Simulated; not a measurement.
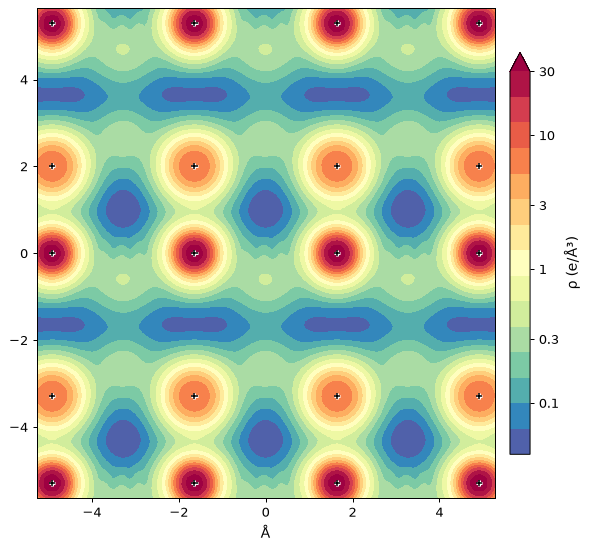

The valence charge density (pseudo) on a plane through atoms (crosses mark nuclei in the plane).

Theory: DFT PBE, scalar-relativistic, plane waves, PAW.

Candidates:
A. Cd15Te16Au (cell charge −1, with a compensating background) (cell with a defect), a = 11.46 Å, b = 11.46 Å, c = 11.46 Å, α = 109.47°, β = 109.47°, γ = 109.47°. 
B. ZnO, a = 3.28 Å, b = 3.28 Å, c = 5.29 Å, α = 90.00°, β = 90.00°, γ = 120.00°. Space group P6₃mc; a cell that goes back to a database of computed crystals (as listed there, or changed since), not necessarily the ambient phase.
C. Ni (cell with a defect), a = 7.46 Å, b = 7.46 Å, c = 7.46 Å, α = 60.00°, β = 60.00°, γ = 60.00°. Spin-polarised.

**Which system is this?**

Candidate B: ZnO on the (010) plane of the conventional cell, which holds Zn and O. Zn–O (2.01 Å): the density is about 0.58 e/Å³ at the midpoint.

Wall-clock times: PBE cell relaxation (4 atoms), 80 s; PBE relaxation (2 runs, 26 to 32 atoms), 5.3 to 7.7 min each. They ran on 4 threads of AMD EPYC (Zen 3) or Intel Xeon at 2.7 GHz. Each time covers all that its run computed. The hosts were shared, and the program was a development build.
